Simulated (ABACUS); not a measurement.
Electronic-structure run of Dy (part 2 of 2)

Dy (P6₃/mmc, 2 atoms in the cell); Kohn-Sham DFT of a periodic cell, HCTH407, PseudoDojo NC SR 0.4.1 PBE standard, lanthanides 3+ (f in core), no spin polarisation (ABACUS 3.10.1); cutoff 639.47 eV, 7×7×4 k-mesh, fermi-dirac of 0.05 eV. The structure derives from an entry of the Crystallography Open Database.

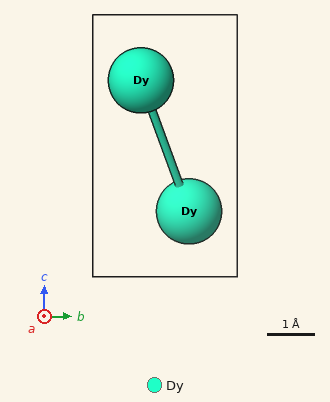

Figure 1. The structure (ball-and-stick view of the cell of the calculation, along the a axis).

Output, continued:
```
----------------------------------------------------------
 E_KohnSham     -175.1231263262      -2382.6723696099
 E_Harris       -175.1224538765      -2382.6632204627
 E_Fermi        0.7420027479         10.0954653033
----------------------------------------------------------

 PW ALGORITHM --------------- ION=   1  ELEC=   7--------------------------------

 Density error is 2.10913984129e-07
                          Error Threshold = 3.94840279107e-09
----------------------------------------------------------
     Energy           Rydberg                 eV
----------------------------------------------------------
 E_KohnSham     -175.1231321233      -2382.6724484839
 E_Harris       -175.1249404424      -2382.6970519279
 E_Fermi        0.7419882665         10.0952682729
----------------------------------------------------------

 PW ALGORITHM --------------- ION=   1  ELEC=   8--------------------------------

 Density error is 6.02686888675e-09
                          Error Threshold = 9.58699927858e-10
----------------------------------------------------------
     Energy           Rydberg                 eV
----------------------------------------------------------
 E_KohnSham     -175.1231326945      -2382.6724562546
 E_KS(sigma->0) -175.1221620551      -2382.6592500289
 E_Harris       -175.1232549501      -2382.6741196279
 E_band         -19.2944543632       -262.5145191409
 E_one_elec     -36.8857333206       -501.8561480691
 E_Hartree      24.1550655243        328.6465266943
 E_xc           -45.3300105400       -616.7464337440
 E_Ewald        -117.0605130795      -1592.6899886845
 E_entropy(-TS) -0.0019412787        -0.0264124514
 E_descf        0.0000000000         0.0000000000
 E_exx          0.0000000000         0.0000000000
 E_Fermi        0.7419866707         10.0952465612
----------------------------------------------------------

 charge density convergence is achieved
 final etot is -2382.6724563 eV
 EFERMI = 10.095246561 eV
The vacuum level is 10.739178355 eV

 STATE ENERGY(eV) AND OCCUPATIONS    NSPIN == 1
 1/24 kpoint (Cartesian) = 0.0000 0.0000 0.0000 (585 pws)
       1       -37.9787      0.0102041
       2       -37.9187      0.0102041
       3       -13.9494      0.0102041
       4       -13.3995      0.0102041
       5       -13.3995      0.0102041
       6       -13.2978      0.0102041
       7       -13.2978      0.0102041
       8       -13.2684      0.0102041
       9        4.93571      0.0102041
      10        7.93404      0.0102041
      11        11.0831    2.67961e-11
      12        11.9699    5.31538e-19
      13        11.9699    5.31538e-19
      14        12.2867    9.41568e-22
      15        12.6779    3.76684e-25
      16        12.6779    3.76684e-25
      17        13.2258    6.56768e-30
      18        13.2258    6.56768e-30
      19        15.4297    4.72824e-49
      20        15.4297    4.72824e-49
      21        18.2052    3.68988e-73

 2/24 kpoint (Cartesian) = -0.039790 0.022973 0.0000 (579 pws)
       1       -37.9706      0.0612245
       2       -37.9159      0.0612245
       3       -13.9090      0.0612245
       4       -13.4815      0.0612245
       5       -13.4269      0.0612245
       6       -13.3832      0.0612245
       7       -13.3089      0.0612245
       8       -13.2878      0.0612245
       9        5.40474      0.0612245
      10        8.38246      0.0612245
      11        10.6158    1.84240e-06
      12        11.0973    1.21123e-10
      13        12.1497    8.75560e-20
      14        12.4309    3.16045e-22
      15        12.6866    1.89808e-24
      16        12.8011    1.92255e-25
      17        12.9238    1.65259e-26
      18        13.1157    3.56400e-28
      19        15.7749    2.84244e-51
      20        16.4138    8.02865e-57
      21        18.3775    7.05151e-74

 3/24 kpoint (Cartesian) = -0.079580 0.045945 0.0000 (568 pws)
       1       -37.9513      0.0612245
       2       -37.9108      0.0612245
       3       -13.8041      0.0612245
       4       -13.6663      0.0612245
       5       -13.5640      0.0612245
       6       -13.4844      0.0612245
       7       -13.3453      0.0612245
       8       -13.3369      0.0612245
       9        6.61236      0.0612245
      10        9.10211      0.0612245
      11        9.74917      0.0611642
      12        10.2919     0.00117524
      13        11.5723    9.07341e-15
      14        12.0332    8.98964e-19
      15        12.1394    1.07503e-19
      16        13.7410    1.31967e-33
      17        13.9490    2.06033e-35
      18        14.3159    1.33924e-38
      19        16.2140    4.36732e-55
      20        17.9478    3.80973e-70
      21        18.0858    2.41117e-71

 4/24 kpoint (Cartesian) = -0.11937 0.068918 0.0000 (568 pws)
       1       -37.9329      0.0612245
       2       -37.9095      0.0612245
       3       -13.8139      0.0612245
       4       -13.6996      0.0612245
       5       -13.6871      0.0612245
       6       -13.5281      0.0612245
       7       -13.4241      0.0612245
       8       -13.3611      0.0612245
       9        7.92000      0.0612245
      10        8.79633      0.0612245
      11        9.17395      0.0612245
      12        10.0694      0.0383532
      13        11.6811    1.02878e-15
      14        11.7389    3.23831e-16
      15        12.1148    1.75841e-19
      16        15.5143    5.21761e-49
      17        15.5581    2.17193e-49
      18        15.7991    1.75492e-51
      19        16.4029    9.99085e-57
      20        17.6222    2.56253e-67
      21        17.9359    4.82968e-70

 5/24 kpoint (Cartesian) = -0.039790 0.068918 0.0000 (578 pws)
       1       -37.9569      0.0612245
       2       -37.9120      0.0612245
       3       -13.8360      0.0612245
       4       -13.5830      0.0612245
       5       -13.5568      0.0612245
       6       -13.4394      0.0612245
       7       -13.3497      0.0612245
       8       -13.3266      0.0612245
       9        6.25750      0.0612245
      10        9.09921      0.0612245
      11        10.0070      0.0522759
      12        10.3138    0.000764069
      13        11.6185    3.59970e-15
      14        11.9130    9.95044e-18
      15        12.5366    3.81676e-23
      16        13.3462    3.54058e-30
      17        13.3877    1.54632e-30
      18        14.1520    3.54972e-37
      19        15.9560    7.61067e-53
      20        17.8160    5.31748e-69
      21        18.1524    6.35854e-72

 6/24 kpoint (Cartesian) = -0.079580 0.091890 0.0000 (568 pws)
       1       -37.9375       0.122449
       2       -37.9093       0.122449
       3       -13.7387       0.122449
       4       -13.7192       0.122449
       5       -13.6630       0.122449
       6       -13.5284       0.122449
       7       -13.4004       0.122449
       8       -13.3994       0.122449
       9        7.61737       0.122449
      10        9.32805       0.122449
      11        9.38998       0.122449
      12        9.95746       0.115131
      13        11.4377    2.67704e-13
      14        11.7229    8.92052e-16
      15        11.9704    6.32020e-18
      16        14.2737    6.22672e-38
      17        14.8910    2.70574e-43
      18        15.7236    1.58585e-50
      19        16.0933    9.75991e-54
      20        17.7163    7.80563e-68
      21        18.6548    5.50654e-76

[... levels at 18 further k points ...]

------------------------------------------------------------------------------------------
 TOTAL-FORCE (eV/Angstrom)
------------------------------------------------------------------------------------------
                       Dy1         0.0000000000         0.0000000000         0.0000000000
                       Dy2         0.0000000000         0.0000000000         0.0000000000
------------------------------------------------------------------------------------------

----------------------------------------------------------------
 TOTAL-STRESS (KBAR)
----------------------------------------------------------------
        11.0655755442        -0.0000000000         0.0000000000
        -0.0000000000        11.0655755442        -0.0000000000
        -0.0000000000         0.0000000000        12.5392130517
----------------------------------------------------------------
 TOTAL-PRESSURE: 11.556788 KBAR

 --------------------------------------------
 !FINAL_ETOT_IS -2382.6724562546228299 eV
 --------------------------------------------
```

Standard output:
```
ABACUS v3.10.1

               Atomic-orbital Based Ab-initio Computation at UStc

 dft_functional readin is: GGA_XC_HCTH_407
 dft_functional in pseudopot file is: PBE
 Please make sure this is what you need
 UNIFORM GRID DIM        : 30 * 30 * 48
 UNIFORM GRID DIM(BIG)   : 30 * 30 * 48
func,idGGA_XC_HCTH_407 164
 ---------------------------------------------------------
 Self-consistent calculations for electrons
 ---------------------------------------------------------
 SPIN    KPOINTS         PROCESSORS  THREADS
 1       24              4           4
 ---------------------------------------------------------
 Use plane wave basis
 ---------------------------------------------------------
 ELEMENT NATOM       XC
 Dy      2
 ---------------------------------------------------------
 Initial plane wave basis and FFT box
 ---------------------------------------------------------
 -------------------------------------------
 SELF-CONSISTENT :
 -------------------------------------------
 START CHARGE      : atomic
 ITER       ETOT/eV          EDIFF/eV         DRHO     TIME/s
 DA1     -2.38251864e+03   0.00000000e+00   1.1290e-02   1.25
 DA2     -2.38260612e+03  -8.74776516e-02   1.7775e-03   0.68
 DA3     -2.38263607e+03  -2.99463127e-02   3.3491e-04   0.73
 DA4     -2.38266933e+03  -3.32645562e-02   3.8338e-05   0.77
 DA5     -2.38267225e+03  -2.92019222e-03   8.3234e-06   0.81
 DA6     -2.38267237e+03  -1.18591821e-04   8.6865e-07   0.75
 DA7     -2.38267245e+03  -7.88740465e-05   2.1091e-07   0.84
 DA8     -2.38267246e+03  -7.77068555e-06   6.0269e-09   0.74
----------------------------------------------------------------
 TOTAL-STRESS (KBAR)
----------------------------------------------------------------
        11.0655755442        -0.0000000000         0.0000000000
        -0.0000000000        11.0655755442        -0.0000000000
        -0.0000000000         0.0000000000        12.5392130517
----------------------------------------------------------------
 TOTAL-PRESSURE: 11.556788 KBAR
```

The run was set up as follows.

Input:
```python
"""ABACUS run from a structure file: ASE reads it, the script writes STRU, KPT and INPUT."""
import re
import subprocess
import spglib
from ase import Atoms
from ase.io import read
from ase.units import Bohr

atoms = read("Dy.cif")
cell, frac, numbers = spglib.standardize_cell((atoms.cell[:], atoms.get_scaled_positions(), atoms.numbers), to_primitive=True, symprec=1e-4)
atoms = Atoms(numbers=numbers, cell=cell, scaled_positions=frac, pbc=True)  # the primitive cell
atoms = atoms[(-atoms.numbers).argsort(kind="stable")]  # ABACUS lists atoms element by element
pseudo = {'Dy': 'Dy.upf'}
orbital = {}
magmoms = None
kmesh = [7, 7, 4]
params = {
    'suffix': 'Dy',
    'calculation': 'scf',
    'basis_type': 'pw',
    'pseudo_dir': './',
    'symmetry': 1,
    'dft_functional': 'GGA_XC_HCTH_407',
    'ecutwfc': 47,
    'pseudo_rcut': 10,
    'nspin': 1,
    'nbands': 21,
    'ks_solver': 'dav',
    'smearing_method': 'fd',
    'smearing_sigma': 0.00367493,
    'scf_thr': 1e-08,
    'scf_nmax': 100,
    'mixing_type': 'broyden',
    'mixing_beta': 0.7,
    'cal_force': 1,
    'cal_stress': 1,
    'out_chg': 1,
    'out_pot': 2,
    'out_elf': 1,
}

symbols = atoms.get_chemical_symbols()
elements = list(dict.fromkeys(symbols))
lines = ["ATOMIC_SPECIES"] + [f"{e} {atoms.get_masses()[symbols.index(e)]:.4f} {pseudo[e]}" for e in elements]
if orbital:
    lines += ["", "NUMERICAL_ORBITAL"] + [orbital[e] for e in elements]
lines += ["", "LATTICE_CONSTANT", f"{1 / Bohr:.10f}", "", "LATTICE_VECTORS"]
lines += [" ".join(f"{x:.10f}" for x in v) for v in atoms.cell]
lines += ["", "ATOMIC_POSITIONS", "Direct"]
for e in elements:
    lines += ["", e, "0.0", str(symbols.count(e))]
    for i, p in enumerate(atoms.get_scaled_positions(wrap=False)):
        if symbols[i] == e:
            mag = "" if magmoms is None else " mag " + " ".join(str(x) for x in (magmoms[i] if isinstance(magmoms[i], list) else [magmoms[i]]))
            lines.append(" ".join(f"{x:.10f}" for x in p) + " 1 1 1" + mag)
open("STRU", "w").write("\n".join(lines) + "\n")
open("KPT", "w").write("K_POINTS\n0\nGamma\n%d %d %d 0 0 0\n" % tuple(kmesh))
open("INPUT", "w").write("INPUT_PARAMETERS\n" + "".join(f"{k:<20s}{v}\n" for k, v in params.items()))

done = subprocess.run(['mpirun', '-np', '4', 'abacus'])
if done.returncode:
    raise SystemExit(done.returncode)
log = open("OUT.Dy/running_scf.log").read()
print("final energy (eV):", re.findall(r"FINAL_ETOT_IS (\S+)", log))
```

File Dy.cif:
```
data_Dy
_cell_length_a 3.59030000
_cell_length_b 3.59030000
_cell_length_c 5.64750000
_cell_angle_alpha 90.00000000
_cell_angle_beta 90.00000000
_cell_angle_gamma 120.00000000
_space_group_name_H-M_alt 'P6_3/mmc'
_space_group_name_Hall '-P 6c 2c'
_space_group_IT_number 194
loop_
_space_group_symop_operation_xyz
'x,y,z'
'-x,-y,-z'
'x-y,x,z+1/2'
'-x+y,-x,-z+1/2'
'-y,x-y,z'
'y,-x+y,-z'
'-x,-y,z+1/2'
'x,y,-z+1/2'
'-x+y,-x,z'
'x-y,x,-z'
'y,-x+y,z+1/2'
'-y,x-y,-z+1/2'
'-y,-x,-z+1/2'
'y,x,z+1/2'
'-x,-x+y,-z'
'x,x-y,z'
'-x+y,y,-z+1/2'
'x-y,-y,z+1/2'
'y,x,-z'
'-y,-x,z'
'x,x-y,-z+1/2'
'-x,-x+y,z+1/2'
'x-y,-y,-z'
'-x+y,y,z'
loop_
_atom_site_label
_atom_site_type_symbol
_atom_site_symmetry_multiplicity
_atom_site_Wyckoff_symbol
_atom_site_fract_x
_atom_site_fract_y
_atom_site_fract_z
_atom_site_occupancy
Dy1 Dy 2 c 0.6666666667 0.3333333333 0.7500000000 1
```

File INPUT:
```
INPUT_PARAMETERS
suffix              Dy
calculation         scf
basis_type          pw
pseudo_dir          ./
symmetry            1
dft_functional      GGA_XC_HCTH_407
ecutwfc             47
pseudo_rcut         10
nspin               1
nbands              21
ks_solver           dav
smearing_method     fd
smearing_sigma      0.00367493
scf_thr             1e-08
scf_nmax            100
mixing_type         broyden
mixing_beta         0.7
cal_force           1
cal_stress          1
out_chg             1
out_pot             2
out_elf             1
```

File STRU:
```
ATOMIC_SPECIES
Dy 162.5000 Dy.upf

LATTICE_CONSTANT
1.8897261258

LATTICE_VECTORS
3.5903000000 0.0000000000 0.0000000000
-1.7951500000 3.1092910072 0.0000000000
0.0000000000 0.0000000000 5.6475000000

ATOMIC_POSITIONS
Direct

Dy
0.0
2
0.6666666667 0.3333333333 0.7500000000 1 1 1
0.3333333333 0.6666666667 0.2500000000 1 1 1
```

File KPT:
```
K_POINTS
0
Gamma
7 7 4 0 0 0
```

Launched with:
```bash
OMP_NUM_THREADS=1 python run_abacus.py > log
```

Results in brief:

- outcome: converged
- space group (tolerance 0.01 Å): P6₃/mmc (194)
- electrons treated: 22
- free energy: −2382.6725 eV
- Fermi energy of the self-consistent step: 10.095 eV
- gap on the k-point mesh: none (metallic)
- pressure: 1.16 GPa
- largest force (length of the vector): under 0.001 eV/Å
- hardware: 4 threads of Intel Xeon @ 2.90GHz (Ice Lake), 16 GiB of memory available, shared host
- wall time: 8 s (CPU time 30 s)
- peak memory: 0.36 GiB

Remarks:

Points of doubt noted for this run: f electrons in core.
